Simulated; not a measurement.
```
La Mn O
1.0
     2.80239    4.85388    0.00000
    -2.80239    4.85388    0.00000
     0.00000    3.23592    8.95747
La Mn O
4 4 12
Direct
  0.87500 0.87500 0.37500
  0.37500 0.37500 0.87500
  0.62500 0.62500 0.12500
  0.12500 0.12500 0.62500
  0.50000 0.50000 0.50000
  0.00000 0.00000 0.00000
  0.75000 0.75000 0.75000
  0.25000 0.25000 0.25000
  0.80760 0.94240 0.87500
  0.30760 0.44240 0.37500
  0.37500 0.80760 0.87500
  0.87500 0.30760 0.37500
  0.94240 0.37500 0.87500
  0.44240 0.87500 0.37500
  0.69240 0.55760 0.62500
  0.19240 0.05760 0.12500
  0.12500 0.69240 0.62500
  0.62500 0.19240 0.12500
  0.55760 0.12500 0.62500
  0.05760 0.62500 0.12500
```

Space group R-3c; spin-polarised.

These are results of DFT PBE, scalar-relativistic, plane waves, PAW, not measurements.

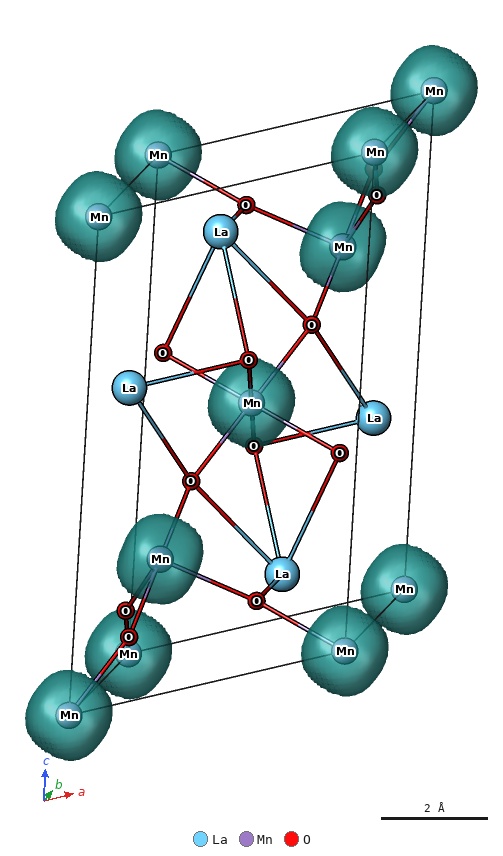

LaMnO3. Isosurfaces of the spin density at +0.3 (teal) and −0.3 e/Å³ (pink), seen slightly off an axis. Sticks mark near contacts.

> Which atoms carry the moments, and with what signs?

The spin density sits on Mn: +3.3 μB (×4) in one cell of 20 atoms, with smaller moments on other sites: O (up to +0.06 μB): parallel moments (a ferromagnetic arrangement) in this solution. The cell of the calculation (20 atoms) carries 16.0 μB of net spin moment. Only one sign reaches the isovalue.

Time and hardware: the PBE single point behind this (20 atoms in its input) took 44 s (wall time) on 8 threads of Arm Neoverse V2, with a peak memory of 2.8 GiB. Launch command: `dft run input.yaml --threads 8 --pin off --max-ram 14336MiB --backend cpu --events-out ev --progress --plain --runs-dir out`. The host was shared with other jobs. The program was a development build.
